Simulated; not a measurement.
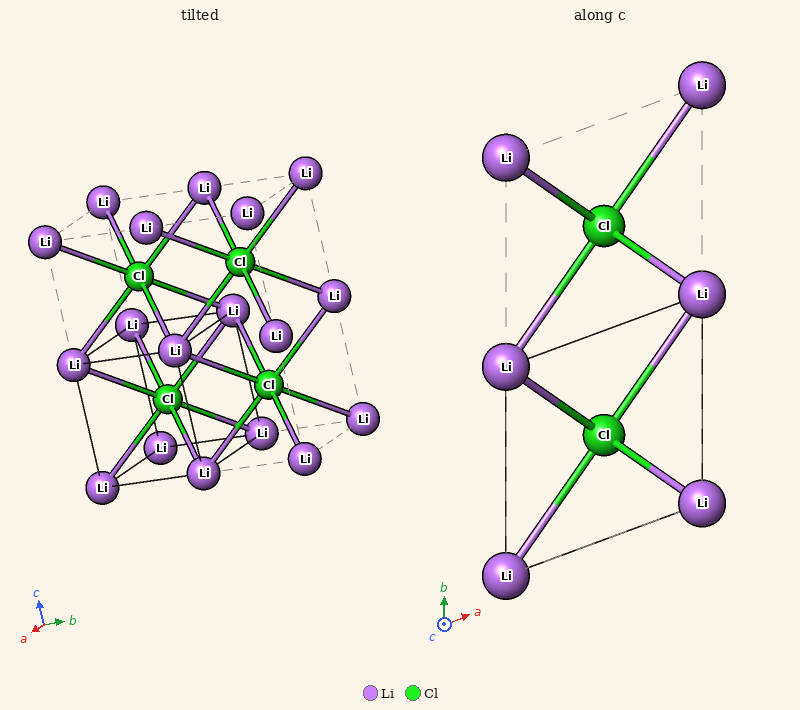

Drawn in the ball-and-stick manner and seen slightly off an axis and along the c axis. Solid lines give the simulation cell, repeated here 1×2×2 times.

This input was run:
```yaml
crystal:
  lattice:
    - [0.0, 2.56476, 2.6032314]
    - [2.56476, 0.0, 2.6032314]
    - [2.56476, 2.56476, 0.0]
  atoms:
    - { symbol: Li, position: [0.0, 0.0, 0.0] }
    - { symbol: Cl, position: [0.5, 0.5, 0.5] }
basis:
  ecutwfc: 500
kpoints:
  mp_grid: { grid: [8, 8, 8] }
hamiltonian:
  xc: r2scan
scf:
  occupations: { method: gaussian, width: 0.05 }
output:
  forces: true
  stress: true
  eigenvalues: true
  write_density: true
  write_potential: true
  elf: true
  volumetric_format: npy
```
Run as:
```sh
dft run input.yaml --threads 1 --pin off --max-ram 2560MiB --backend cpu --events-out ev --progress --plain --runs-dir out
```

Computed with DFT r2SCAN, scalar-relativistic, plane waves, PAW. Settings: a kinetic-energy cutoff of 500 eV, an 8×8×8 k-point grid, Gaussian smearing of 0.05 eV, no spin polarisation.

What does the calculation say: metal or gapped?

An insulator at this level, with a gap of 7.11 eV on the k-mesh (the true edges may lie between mesh points, so the gap can be somewhat smaller).

Give the pressure and its sign.

The computed pressure is -0.8 GPa (stretched: it would shrink).

The model was built from a structure as deposited in the Crystallography Open Database. The cell was then strained or its atoms displaced on purpose. It was run through an electronic-structure code as a DFT input.

Cost: the r2SCAN single point behind this (2 atoms in its input) took 4.2 s on one thread of Arm Neoverse V1, with a peak memory of 0.37 GiB. The host was shared, so the time is rough. The program was a development build.
